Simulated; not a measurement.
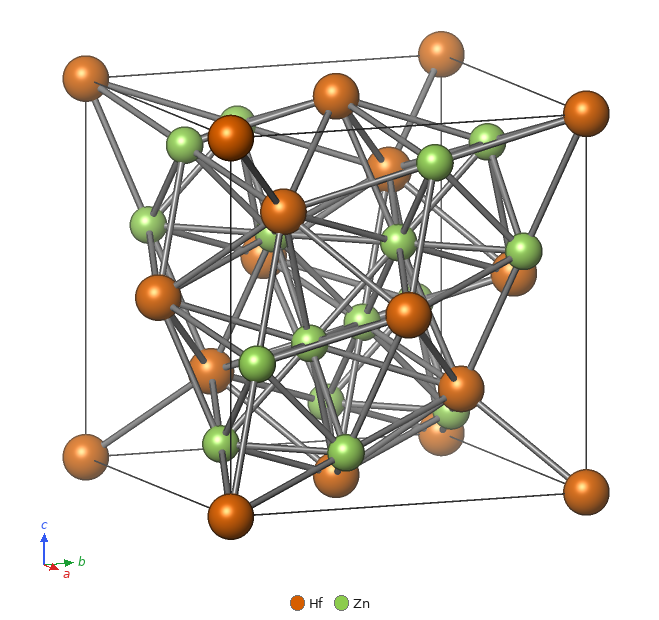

This ball-and-stick model is shown slightly off an axis. The conventional unit cell is outlined; an atom on or near a face, edge or corner is repeated at each equivalent position. Cell: a = 7.23 Å, b = 7.23 Å, c = 7.23 Å, α = 90.00°, β = 90.00°, γ = 90.00°.

Origin of the cell: a structure as deposited in the Crystallography Open Database. Earlier steps of the study, as a rule a relaxation of our own, may have changed the cell and positions, so they can lie some per cent off the listed ones. It was the input of a calculation with the program.

Q: Describe the crystal.

A: The stoichiometry is HfZn2. The atoms follow space group Fd-3m (No. 227); the Bravais lattice is face-centred cubic. Prototype: cubic Laves phase (C15, MgCu₂ type). The cell comprises 8 formula units: 8 Hf, 16 Zn. The coordination shell of Hf holds twelve Zn and four Hf (about 3.0 Å to Zn, 3.1 Å to Hf). Zn bonds to six Hf and six Zn (about 3.0 Å to Hf, 2.6 Å to Zn). The bonds build a three-dimensional framework.

Results below were computed with DFT PBEsol, scalar-relativistic, plane waves, PAW; the settings were a kinetic-energy cutoff of 420 eV, k-points about 0.19 Å⁻¹ apart, Gaussian smearing of 0.1 eV, no spin polarisation.

Q: What is the electronic character?

A: No gap: in this calculation bands cross the Fermi level.

Q: What net charge does each kind of atom have (Bader)?

A: Hf +0.99 e; Zn -0.50 e.

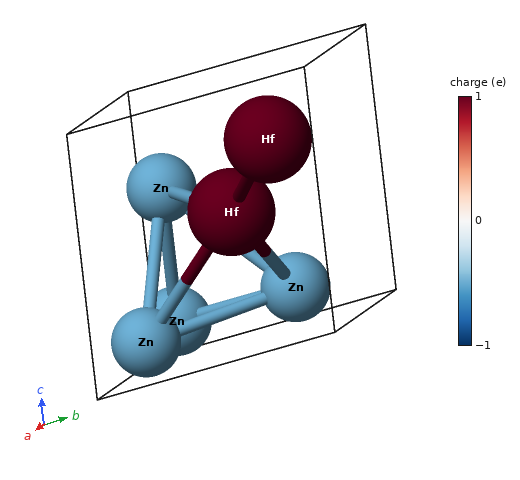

The atoms coloured by those charges. The run's cell of 6 atoms is drawn, so axes and origin can differ from the first picture.

Q: Can this geometry be taken as optimised?

A: Yes. All forces vanish to within 0.01 eV/Å. The pressure is 0.0 GPa, close to zero.

A run of the PBEsol single point behind this (6 atoms in its input) took 80 s of wall time on one thread of Arm Neoverse V1, with a peak memory of 0.56 GiB. The command was `dft run input.yaml --threads 1 --pin off --max-ram 2560MiB --backend cpu --events-out ev --progress --plain --runs-dir out`. The host was shared, so the time is rough. The program was a development build.
